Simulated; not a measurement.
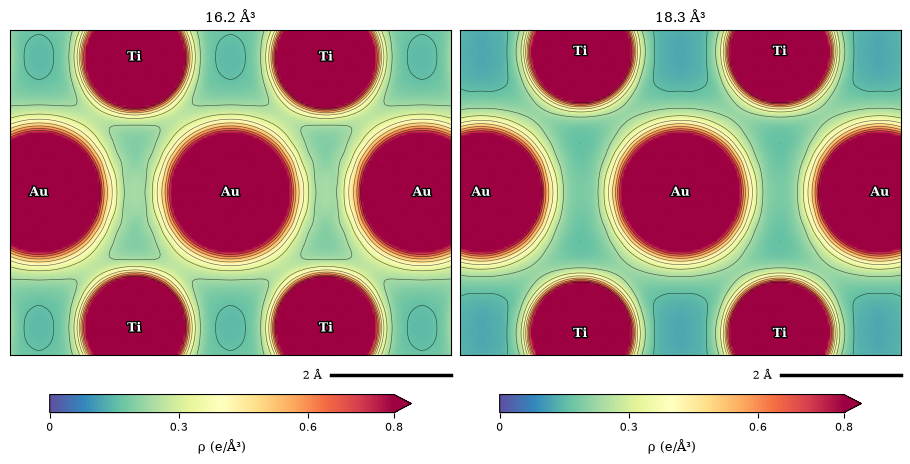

TiAu. The valence electron density of cells scaled evenly to different volumes (given per atom above each panel), on the (11̄0) plane of each (indices in the axes of the cell below), at one length scale and on one colour scale.

Level of theory: Kohn-Sham DFT of a periodic cell, PBEsol, built-in PAW.

The largest cell:

```xyz
2
Lattice="3.3178 0.0000 0.0000 0.0000 3.3178 0.0000 0.0000 0.0000 3.3178" Properties=species:S:1:pos:R:3 pbc="T T T"
Au    0.0000    0.0000    0.0000
Ti    1.6589    1.6589    1.6589
```

| volume (Å³/atom) | Ti–Au contact in the plane (Å) | ρ at its midpoint (e/Å³) | pressure (GPa) | 
| --- | --- | --- | --- |
| 16.19 | 2.761 | 0.304 | 4.8 | 
| 17.23 | 2.818 | ? | ? | 
| 18.26 | 2.873 | 0.253 | −11.8 | 

What values belong in the row with question marks?

Over the known rows ln ρ falls by 1.64 per Å of Ti–Au distance (the line through the two), which gives 0.277 e/Å³ at 2.818 Å; the calculation gives 0.277 e/Å³. For the pressure, a straight line in volume between the neighbouring rows gives −3.5 GPa; the calculation gives −5.0, lower because pressure rises ever faster on compression.

Run times: 3 timed runs behind this (PBEsol single point; inputs of 2 atoms) needed 2.3 to 2.4 s of wall time each, on one thread of Intel Xeon at 2.3 GHz. Launch command: `dft run input.yaml --threads 1 --pin off --max-ram 3584MiB --backend cpu --events-out ev --progress --plain --runs-dir out`. The hosts were shared with other jobs. The program was a development build.
